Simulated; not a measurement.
Single-point calculation of Al

System: Al (Fm-3m, 1 atom in the cell).
Method: DFT, PBEsol, plane waves, PAW, no spin polarisation.

The structure derives from an entry of the Crystallography Open Database. Some settings of this run were made unusual or wrong on purpose. Figures and captions count atoms from 1; the log counts them from 0 in places.

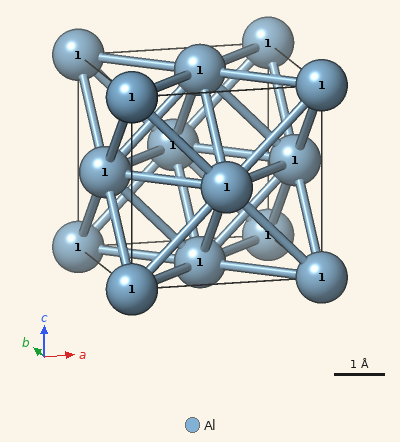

The input geometry (ball-and-stick view of the cell 4 times as large as that of the calculation, set on its symmetry axes, seen slightly off an axis; atoms are numbered from 1 in the order of the input). An atom can appear more than once, as a periodic image. Near neighbours in the periodic cell (some may lie outside the picture): Al has 12 Al at 2.84 Å.

### Input
```yaml
crystal:
  lattice:
    - [0.0, 2.0077780903, 2.0077780903]
    - [2.0077780903, 0.0, 2.0077780903]
    - [2.0077780903, 2.0077780903, 0.0]
  atoms:
    - { symbol: Al, position: [0.0, 0.0, 0.0] }
basis:
  ecutwfc: 420
  ecutrho_ratio: 2
kpoints:
  mp_grid: { grid: [18, 18, 18] }
hamiltonian:
  xc: pbesol
scf:
  occupations: { method: gaussian, width: 0.1 }
  max_iter: 75
output:
  forces: true
  eigenvalues: true
  stress: true
```

Run on 2 threads of Intel Xeon @ 2.90GHz (Ice Lake), 192 GiB of memory available, shared host.

Run as:
```bash
dft run input.yaml --threads 2 --pin off --max-ram 5120MiB --backend cpu --events-out ev --progress --plain --runs-dir out
```

### What the program printed
```
Warning: basis.ecutrho_ratio = 2 (ecutrho = 840 eV) is below the records' recommended 1680 eV
settings of this run that can trade accuracy for cost: basis.ecutrho_ratio < 4. Do not mix this run's numbers with those of runs without the same settings; the input reference describes each key
Engine: dft, x86_64-unknown-linux-gnu
Pseudopotentials: kind: paw
Pseudopotential: Al, paw, valence charge 3, recommended cutoff 420 eV (normal), Al.paw
Functional definition: PBEsol
  exchange = pbesol_x
  correlation = pbesol_c
Crystal: 1 atoms, lattice volume = 16.187 Å³
Basis set: ecut = 420 eV, 331 PW (Γ), exchange–correlation on 32×32×32 points (8 copies of the dense FFT grid, shifted against one another)
Bands: 6, of which v1, the nominal top of the filled ones, is band 2 counted from 1 (1 counted from 0)
Symmetry: 48 space group operations
Space group: Fm-3m (ITA 225), of the structure as read, at distance tolerance 2.5e-5 Å
k-points: 195 of 5832
Non-local potential: Al, projectors of the file, l = 0: 2, l = 1: 2, l = 2: 1
PAW form: soft (Blöchl's): semilocal exchange-correlation on the pseudo side does not see the compensation charge
PAW frozen core: Al, regenerated for the run's functional, and the local potential with it (the file was generated under x = pbe(κ = 0.804, μ = 0.2195149727645171), c = pbe(β = 0.06672455060314922))
PAW one-centre angular grid: Al, 110 points (default); XC on 64 Gauss nodes
Initial density: superposition of atomic densities (neutral atoms: chi_scale 0, normalization atom), corrected by the library's trained network
Initial wavefunctions: pseudopotential atomic-orbital guess
Functional: x = pbesol(κ = 0.804, μ = 0.12345679012345678), c = pbesol(β = 0.046)
SCF iter   1: F=—  HF=-524.547035 eV  |F-HF|=—  |Δ(HF+E_count)|=         —  Δρ=6.73e-4  dr2=3.17e-5  ethr=1.77e-3  ⟨swp⟩=4.8  Hψ=10012  notcnv=0
preconditioner: auto → none  [metal: Δε(μ)=0.023 eV  Ē_g=13.344 eV  σ=0.100 eV  W_gap=0.13  n_scr=0 (ndim 8)  ℏωp=16.0 eV  f_vac=0.000  D(μ)=0.60/eV (n_scr^D=0)]
SCF iter   2: F=—  HF=-524.546993 eV  |F-HF|=—  |Δ(HF+E_count)|=   4.21e-5  Δρ=3.38e-4  dr2=7.69e-6  ethr=1.06e-6  ⟨swp⟩=1.9  Hψ=2924  notcnv=0
iter 3 did not close the SCF: its close was put off for the readings that it lacked (scf_convergence_deferred on its scf_iter line)
SCF iter   3: F=-524.546997 eV  HF=-524.546997 eV  |F-HF|=1.13e-8  |Δ(HF+E_count)|=   4.21e-6  Δρ=1.51e-5  dr2=3.75e-8  ethr=2.56e-7  ⟨swp⟩=1.0  Hψ=1076  notcnv=0
iter 4 did not close the SCF: its close was put off for the readings that it lacked (scf_convergence_deferred on its scf_iter line)
SCF iter   4: F=-524.546997 eV  HF=-524.546997 eV  |F-HF|=1.54e-9  |Δ(HF+E_count)|=   9.93e-9  Δρ=5.49e-6  dr2=4.99e-9  ethr=1.25e-9  ⟨swp⟩=1.1  Hψ=1094  notcnv=0
iter 5 did not close the SCF: its close was put off for the readings that it lacked (scf_convergence_deferred on its scf_iter line)
SCF iter   5: F=-524.546997 eV  HF=-524.546997 eV  |F-HF|=1.64e-11  |Δ(HF+E_count)|=   1.40e-9  Δρ=4.59e-7  dr2=3.84e-11  ethr=1.66e-10  ⟨swp⟩=1.0  Hψ=1082  notcnv=0
SCF iter   6: F=-524.546997 eV  HF=-524.546997 eV  |F-HF|=3.64e-12  |Δ(HF+E_count)|=  1.23e-11  Δρ=2.23e-7  dr2=8.86e-12  ethr=1.28e-12  ⟨swp⟩=2.1  Hψ=4076  notcnv=0
SCF 1 converged in 6 iterations: F = -524.546997 eV  dr2 = 8.86e-12
  greatest PAW one-centre occupation: 0.449 electrons in one spin orbital (limit 2), on the Al atom at site 0 (counted from 0), in its partial waves of l = 0
```

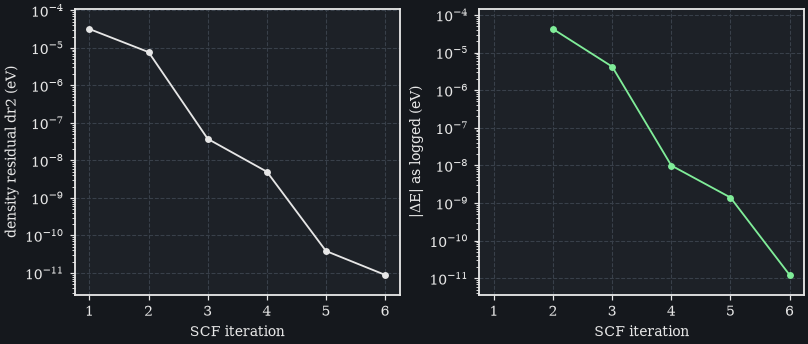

Convergence of the self-consistent field: density residual dr2 and size of the energy change against the SCF iteration. The residual falls at every step.

```
SCF converged after 6 iterations
Free energy (F): -524.546997 eV
Harris-Foulkes:  -524.546997 eV  (|F-HF|=3.64e-12)
Internal energy: -524.544011 eV  (E = F + TS)
E sigma→0 (E₀):  -524.545504 eV
Entropy (-TS):   -0.002986 eV (-2.986 meV/atom)
Fermi energy:    8.074077 eV
--- Per-component energies (eV) ---
  E_band       = 10.838841
  E_kinetic    = 23.121389
  E_local      = 10.059618  (includes V_loc(G=0)·N_el)
  E_nonlocal   = 10.393460
  E_hartree    = 0.107122
  E_xc         = -39.522208
  E_vxc        = -29.311328  (∫ρ·V_xc dr)
  E_paw        = -454.737304  (= ΣΔE_a)
  E_vpaw       = -3.638521  (= ΣTr[D̂ρ^β])
  E_aug_tail   = -0.000024  (compensation charges beyond the density's cutoff)
  E_ewald      = -73.985205
  E_core_change = 0.019139  (= ΣΔE_core)
  E_smearing   = -0.002986  (= −TS)
  E_closure    = 0.000000  (closes the sum)
  Σ components = -524.546997   (vs F -524.546997, Δ=0.00e0)
--- Forces (eV/Å), atoms counted from 1 ---
  atom   1  Al     0.00000000     0.00000000    -0.00000000
  max |Σ_I F_I| component: 6.89e-26 eV/Å
--- Stress (GPa, compression-positive) ---
       -0.021836       0.000000       0.000000
       -0.000000      -0.021836       0.000000
        0.000000       0.000000      -0.021836
  P = ⅓ Tr σ = -0.0218 GPa (-0.218 kbar)
--- Band table (eV; the first three rows and the last of 195) ---
  k-point 0: bands = ["-3.1701", "20.7016", "20.7016", "20.7016", "22.4105", "22.4105"]
  k-point 1: bands = ["-3.0852", "19.2380", "20.4238", "20.4238", "22.8194", "22.8194"]
  k-point 2: bands = ["-2.8308", "17.0209", "19.9407", "19.9407", "23.0066", "23.6674"]
  k-point 194: bands = ["6.7777", "7.7100", "8.0450", "9.5036", "22.6475", "24.0809"]
settings of this run that can trade accuracy for cost: basis.ecutrho_ratio < 4. Do not mix this run's numbers with those of runs without the same settings; the input reference describes each key
```

### What the run reported

- outcome: converged
- space group (tolerance 0.01 Å): Fm-3m (225)
- electrons treated: 3
- free energy: −524.5470 eV
- Fermi energy: 8.074 eV
- gap on the k-point mesh: none (metallic)
- pressure: −0.02 GPa
- largest force (length of the vector): under 0.001 eV/Å
- wall time: 1.1 s (CPU time 2 s)
- peak memory: 0.33 GiB

### What went wrong

The input was spoiled on purpose: a density cutoff below the usual four times the waves' (`basis.ecutrho_ratio`). The density grid cannot represent the products of the waves. The run converged all the same; its numbers are those of the faulty input and shouldn't be used. Warnings of the run: the cutoff is below the recommended one.
